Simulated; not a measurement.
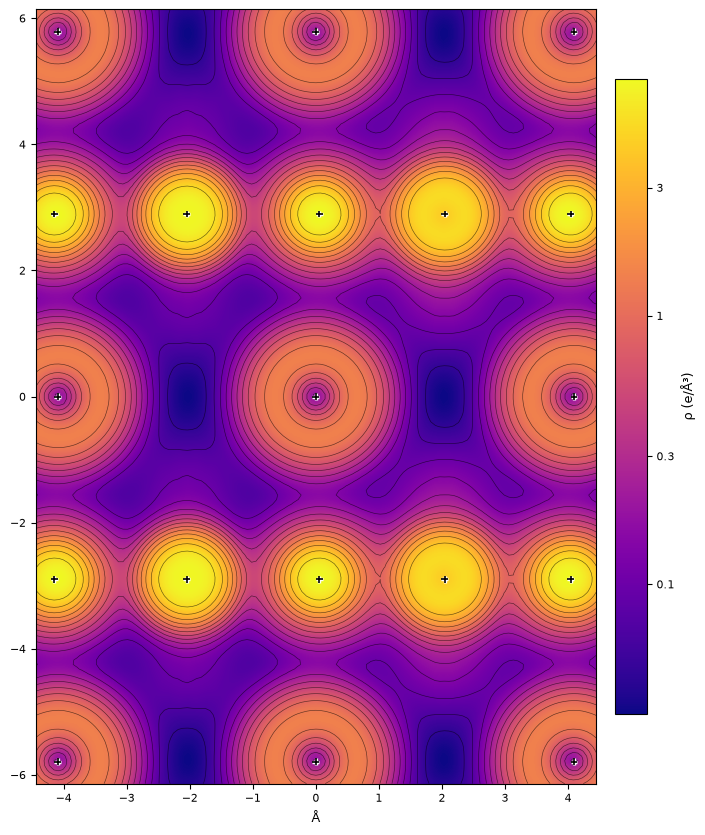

The valence electron density on a plane through atoms (crosses mark nuclei in the plane).

All numbers below come from an electronic-structure code, DFT PBEsol, scalar-relativistic, plane waves, PAW.

Candidates:
A. Ba2ScNbO6, a = 8.19 Å, b = 8.19 Å, c = 8.19 Å, α = 90.00°, β = 90.00°, γ = 90.00°. Space group Fm-3m; a cell that goes back to a database of computed crystals (as listed there, or changed since), not necessarily the ambient phase.
B. H4CSN2, a = 8.11 Å, b = 8.42 Å, c = 6.50 Å, α = 90.00°, β = 90.00°, γ = 90.00°. Space group Pnma.

Which candidate gave the map?

Candidate A: Ba2ScNbO6 on the (011) plane of the conventional cell, which holds Ba, Sc, Nb and O. Nb–O (1.99 Å): the density is about 0.89 e/Å³ at the midpoint. Sc–O (2.10 Å): ρ is about 0.5 e/Å³ halfway.

Timing: of two timed runs behind this (inputs of 10 to 32 atoms), the shorter took 31 s of wall time and the longer 63 s, on 4 to 8 threads of Arm Neoverse N1 or Intel Xeon Platinum 8259CL (Skylake/Cascade Lake). The hosts were shared, and the program was a development build.
